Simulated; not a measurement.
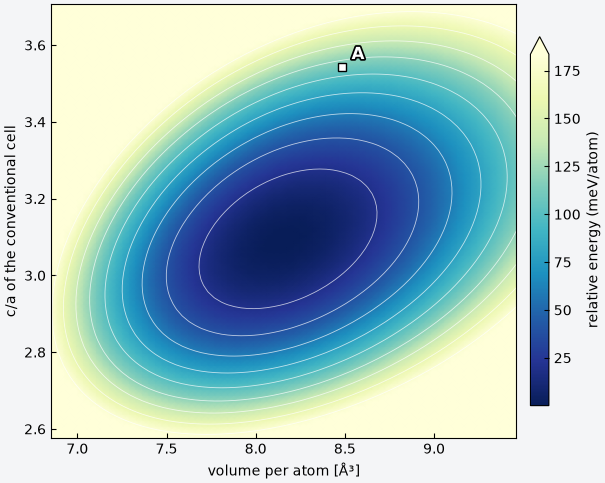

AlBO₃ (R-3c, No. 167; 10 atoms in the cell). 
- The energy is mapped over volume and the cell's shape.
- First axis: volume per atom. Second axis: c/a of the conventional cell.
- Nothing is relaxed (fractional coordinates fixed).
- Grid: 9 × 9 points.
- Points are written as (first, second).
- Energies: meV/atom, counted from the lowest grid point.
- Method: DFT PBE, scalar-relativistic, plane waves, PAW. Settings: cutoff 520 eV, k-mesh 9×9×9, gaussian smearing 0.05 eV, no spin polarisation.

Drawn: a smooth colour map with a few white contour lines, one colour for all values above the top of the scale, the point A. Between grid points the surface is interpolated.

Q: Is A at rest? If not, where is it pushed?

A: A, at (8.483 Å³, 3.542), is not a stationary point. The computed force is 34 meV/atom for each Å³ towards larger values of volume per atom and 490 meV/atom for each unit towards smaller values of c/a of the conventional cell.

Run time: the run behind this (10 atoms in its input) took 10 min (wall time) on 2 threads of Arm Neoverse V2. Launch command: `dft run input.yaml --threads 2 --pin off --max-ram 4096MiB --backend cpu --events-out ev --progress --plain --runs-dir out`. The host was shared, so the time is rough. The program was a development build.
